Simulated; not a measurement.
A series of calculations on SnO2

## 1. Relaxation

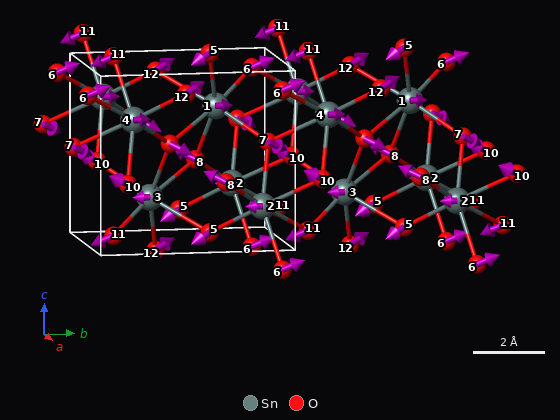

A relaxation of crystalline SnO2 (set up in Pbcn). The starting structure is drawn; purple arrows show the displacements (the part carried along by the change of the cell is left out), 20 times their true length.

Style: ball-and-stick. Shown: the cell of the calculation, repeated 1 × 2 × 1 with one cell outlined, slightly off an axis.

Case: relaxed at 20 GPa.

The calculation used DFT PBE, scalar-relativistic, plane waves, PAW. (plane-wave cutoff 420 eV; k-point mesh 6 × 6 × 6; occupations gaussian; smearing width 0.02 eV; target pressure 20 GPa; no spin polarisation; cell and atoms relaxed; force threshold 0.008 eV/Å; at most 50 steps)

Which element moves most?

Oxygen: up to 0.037 Å, against 0.025 Å for tin.

What happened in the run?

The energy falls by 46.6 meV per cell of the calculation in 4 accepted moves (5 points after the start). With the target pressure of 20 GPa, the enthalpy E + pV changes by −24.5 meV per cell of the calculation. The largest force component goes from 0.14 to 0.0048 eV/Å. The pressure goes from 21.72 to 20.00 GPa. The SCF was repeated once at an unchanged geometry on a basis and grid sized afresh for the cell, which shifted the energy by 1.0 meV per cell of the calculation at most. The largest moves relative to the cell, 0.037 Å, are those of O atoms. Largest moves by element: O 0.037 Å, Sn 0.025 Å. The drawn cell changes as follows: a 4.641 → 4.666 Å (+0.5 %), b 5.620 → 5.598 Å (−0.4 %), c unchanged at 5.140 Å; the volume changes by +0.1 %. Some distances before and after: O–Sn 2.031 → 2.040 Å, O–Sn 2.073 → 2.082 Å. Bond angles that change, for instance: O–Sn–O 158.8° → 155.8°. The space group stays Pbcn (No. 60).

## 2. Relaxation

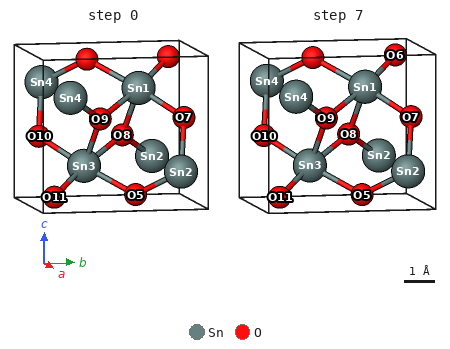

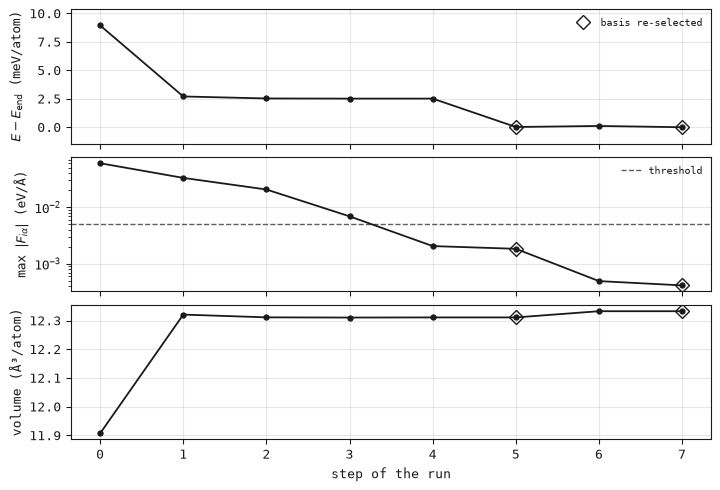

First and last geometry of a relaxation of a crystal of SnO$_{2}$ (set up in Pbcn), with the history of the run. The picture is a ball-and-stick view of the cell of the calculation, seen slightly off an axis.

All numbers below come from DFT PBE, scalar-relativistic, plane waves, PAW. Set-up: plane-wave cutoff 420 eV; k-point mesh 6 × 6 × 6; occupations gaussian; smearing width 0.02 eV; no spin polarisation; cell and atoms relaxed; force threshold 0.005 eV/Å; at most 80 steps.

Question: Did the run converge, and what did it change?

Answer: It converged. Over 5 accepted moves (7 points after the start) the energy falls by 8.9 meV per atom. The largest force component goes from 0.061 to 0.00042 eV/Å. The pressure goes from 6.97 to 0.02 GPa. At 2 points the geometry stayed and the basis and grid were re-selected for the new cell (energy shift of 2.5 meV per atom at most each time). No atom moves by more than 0.005 Å relative to the cell. Cell: a 4.735 → 4.789 Å (+1.1 %), b 5.751 → 5.824 Å (+1.3 %), c 5.247 → 5.306 Å (+1.1 %). Volume +3.6 %. Some distances before and after: O–Sn 2.037 → 2.064 Å, O–Sn 2.111 → 2.135 Å, O–Sn 2.068 → 2.088 Å. The space group stays Pbcn (No. 60). The run took 2.6 min on 2 threads of Intel(R) Xeon(R) Processor @ 2.70GHz, with other jobs on the host, peak memory 0.77 GiB.

## 3. A change

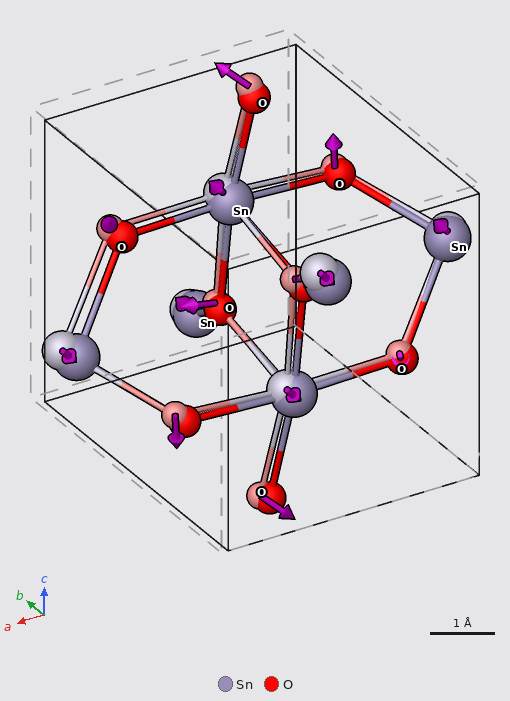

A crystal of SnO2 (set up in Pbcn), drawn pale, and a changed version of it, drawn solid. The purple arrows show how the atoms are displaced (without the part that the change of the cell carries along), magnified 10 times. The picture is a ball-and-stick view of the cell of the calculation, seen from a free direction.

Level of theory: DFT PBE, scalar-relativistic, plane waves, PAW. (plane-wave cutoff 420 eV; k-point mesh 6 × 6 × 6; occupations gaussian; smearing width 0.02 eV; no spin polarisation)

Q: What was done to the structure, and with what result?

A: The crystal is put under a hydrostatic pressure of 20 GPa. Cell and atoms are relaxed at that pressure. It costs 66.0 meV per atom. The pressure goes from 0.0 to 20.0 GPa. Cell: a 4.789 → 4.666 Å (−2.6 %), b 5.824 → 5.598 Å (−3.9 %), c 5.306 → 5.140 Å (−3.1 %). Volume −9.3 %. The largest moves relative to the cell, 0.070 Å, are those of O atoms. Largest moves by element: O 0.070 Å, Sn 0.045 Å. Near-neighbour distances before and after: O–Sn 2.064 → 1.997 Å, O–Sn 2.135 → 2.082 Å, O–Sn 2.088 → 2.040 Å. The space group stays Pbcn (No. 60).

## 4. Series

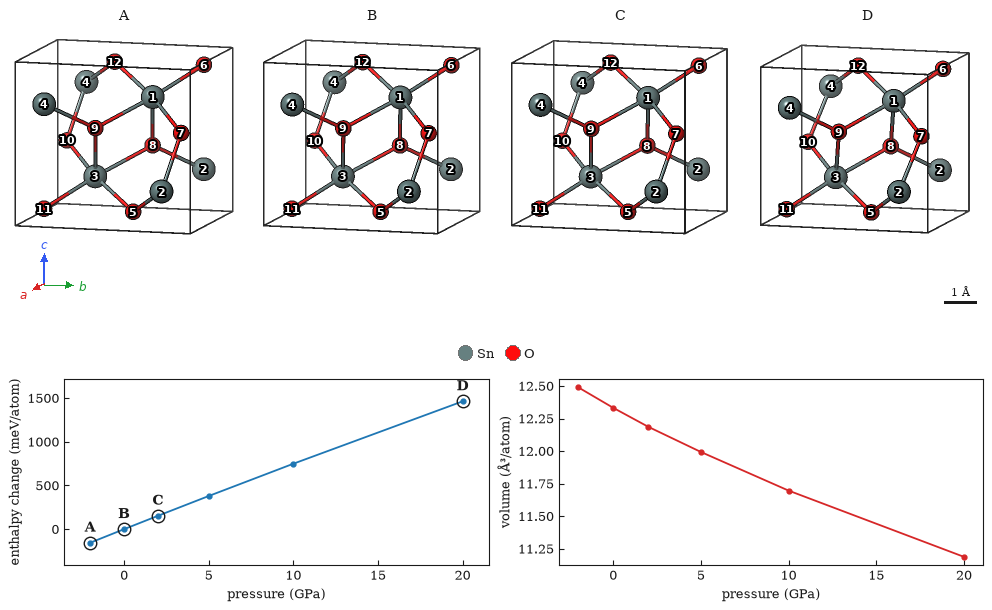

Members of a series of calculations on solid SnO₂ (set up in Pbcn), marked on the first curve. The picture is a ball-and-stick view of the cell of the calculation, seen slightly off an axis.

Method: DFT PBE, scalar-relativistic, plane waves, PAW. Set-up: plane-wave cutoff 420 eV; k-point mesh 6 × 6 × 6; occupations gaussian; smearing width 0.02 eV; no spin polarisation.

**How does the crystal respond to pressure?**

The structure is relaxed at several pressures. A (pressure −2.0 GPa): enthalpy change −155 meV/atom, volume 12.49 Å³ per atom. B (pressure 0.0 GPa): enthalpy change 0.0 meV/atom, volume 12.33 Å³ per atom. C (pressure 2.0 GPa): enthalpy change 153 meV/atom, volume 12.19 Å³ per atom. D (pressure 20.0 GPa): enthalpy change 1463 meV/atom, volume 11.19 Å³ per atom. The rest compares A with D. The volume changes by −10.4 %, with a 4.809 → 4.666 Å (−3.0 %), b 5.851 → 5.598 Å (−4.3 %), c 5.326 → 5.140 Å (−3.5 %). Near-neighbour distances before and after: O–Sn 2.074 → 1.997 Å, O–Sn 2.143 → 2.082 Å, O–Sn 2.094 → 2.040 Å.
